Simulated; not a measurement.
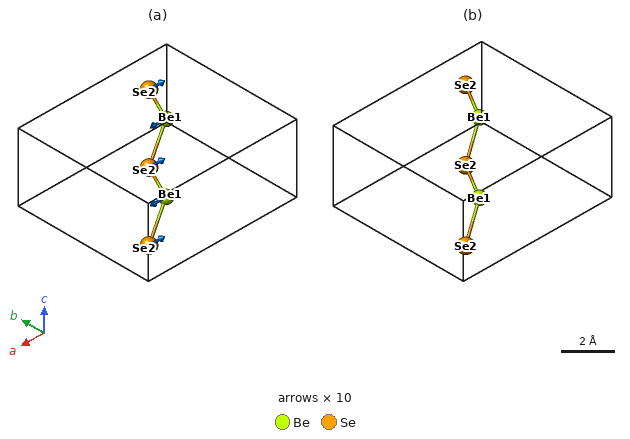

The structure of a wire of composition BeSe before (left) and after (right) a relaxation, at one scale. The blue arrows give the displacements (the part carried along by the change of the cell is left out), 10 times their true length.

A ball-and-stick model of the cell of the calculation, with the vacuum cut short, seen from a free direction.

Case: zigzag chain of atoms.

These are results of an electronic-structure code, DFT PBEsol, scalar-relativistic, plane waves, PAW, not measurements. Set-up: plane-wave cutoff 420 eV; k-point mesh 1 × 1 × 18; occupations gaussian; smearing width 0.05 eV; collinear spin; cell relaxed at fixed a, b, alpha, beta, gamma; force threshold 0.01 eV/Å; at most 45 steps.

Q: Describe what moved and what it gained.

A: The largest moves relative to the layer's centre, 0.087 Å, are those of Be1 and Se2. By element the largest moves are Be 0.087 Å, Se 0.087 Å. Along the periodic axis the drawn cell goes c 3.597 → 3.714 Å (+3.3 %). Near-neighbour distances that change, for instance: Be1–Se2 2.011 → 1.994 Å. Among the angles between lasting bonds that change: Se2–Be1–Se2 126.9° → 137.3°, Be1–Se2–Be1 126.9° → 137.3°. Over 4 accepted moves (5 points after the start) the energy falls by 41.8 meV per cell of the calculation. Largest force component: 0.45 eV/Å at the start, 0.00021 eV/Å at the end. At 1 point the geometry stayed and the basis and grid were re-selected for the new cell (energy shift of 0.1 meV per cell of the calculation at most each time). The program noted that the starting moments weren't kept. Cost: 61 s on 2 threads of Arm Neoverse V1, with other jobs on the host, peak memory 0.54 GiB.
